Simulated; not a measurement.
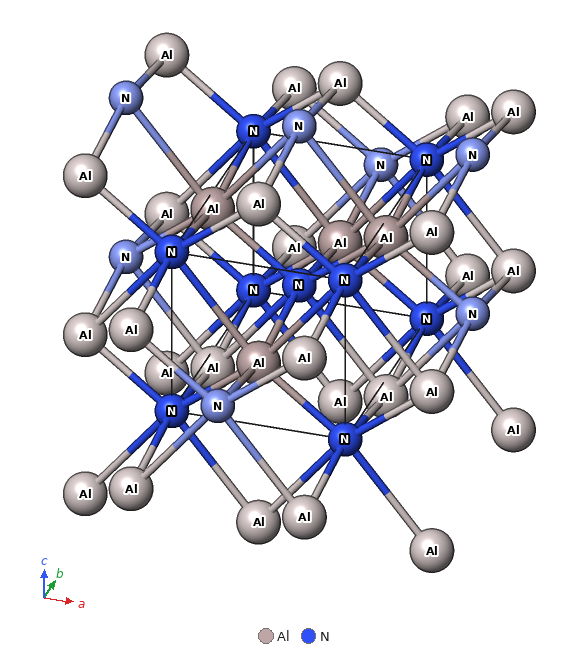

Ball-and-stick representation of a periodic structure, projected from a general direction. Lines trace the edges of the conventional unit cell. Neighbours across the faces are drawn wherever a bond reaches them, in fainter colours.

AlN, space group Imm2 (No. 44), a = 2.88 Å, b = 4.07 Å, c = 2.88 Å, α = 90.00°, β = 90.00°, γ = 90.00°.

Calculation details: unnamed code, DFT PBE, scalar-relativistic, plane waves, PAW; an energy cutoff of 420 eV, k-points about 0.27 Å⁻¹ apart, Gaussian smearing of 0.05 eV, no spin polarisation.

Is it conducting or gapped at this level?

An insulator at this level, with a gap of 4.14 eV on the k-mesh (the true edges may lie between mesh points, so the gap can be somewhat smaller).

What is the pressure at this volume?

The computed pressure is 15.8 GPa (compressed: it would expand). The stress isn't hydrostatic: its largest component is 25.1 GPa in size.

The initial geometry was a structure listed in the Materials Project. The cell was then strained or its atoms displaced on purpose. It was run through an electronic-structure code as a DFT input.

At this level of theory the cell isn't at rest (compressed, at 16 GPa and force components up to 1.7 eV/Å), so its distances can differ from those at equilibrium, the more so the softer the solid.

Time and hardware: a run of the PBE single point behind this (2 atoms in its input) took 2.5 s (wall time) on one thread of AMD EPYC 7R13 (Zen 3), with a peak memory of 0.37 GiB. Launch command: `dft run input.yaml --threads 1 --pin off --max-ram 2560MiB --backend cpu --events-out ev --progress --plain --runs-dir out`. The host was shared with other jobs. The program was a development build.
